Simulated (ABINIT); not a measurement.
# HfO2: geometry relaxation (part 3 of 3)

The same run, continued: HfO2 (6 atoms in the cell); Kohn-Sham DFT of a periodic cell, PBEsol, JTH PAW PBE v2.0, no spin polarisation (ABINIT 10.8.3); cutoff 625.86 eV, 3×3×4 k-mesh, fermi-dirac of 0.05 eV. The structure derives from a Materials Project entry.

Geometry of the input (Å; fractional positions):
```
4.8135  0.0000  0.0000
0.0000  4.8135  0.0000
0.0000  0.0000  3.2054
Hf 0.5000  0.5000  0.5000
Hf 0.0000  0.0000  0.0000
O  0.8050  0.1950  0.5000
O  0.6950  0.6950  0.0000
O  0.3050  0.3050  0.0000
O  0.1950  0.8050  0.5000
```

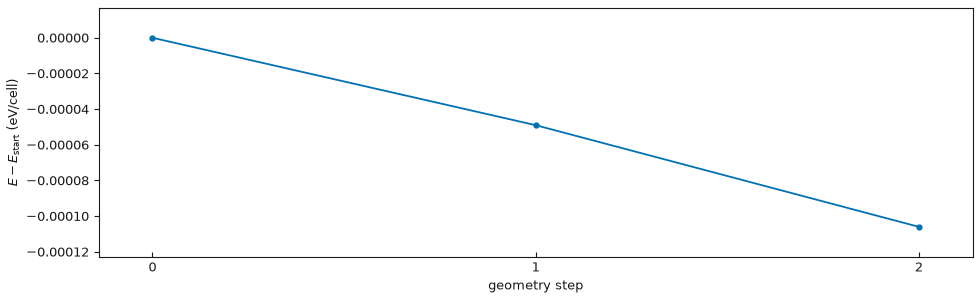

**Figure 1.** Progress of the relaxation, step by step (steps are counted from 0). After 2 geometry steps the energy has fallen by 0.1 meV per cell of the calculation. The largest force component goes from 0.0059 to 0.0036 eV/Å. The atoms keep their places relative to the cell (all moves are under 0.005 Å). The space group stays P4_2/mnm (No. 136). (Atoms are counted from 1 in the order of the input.)

Timing: the PBEsol cell relaxation behind this (6 atoms in its input) needed 2.3 min of wall time on one thread of Arm Neoverse V1. The command was `abinit run.abi > log 2>&1`. The host was shared, so the time is rough.
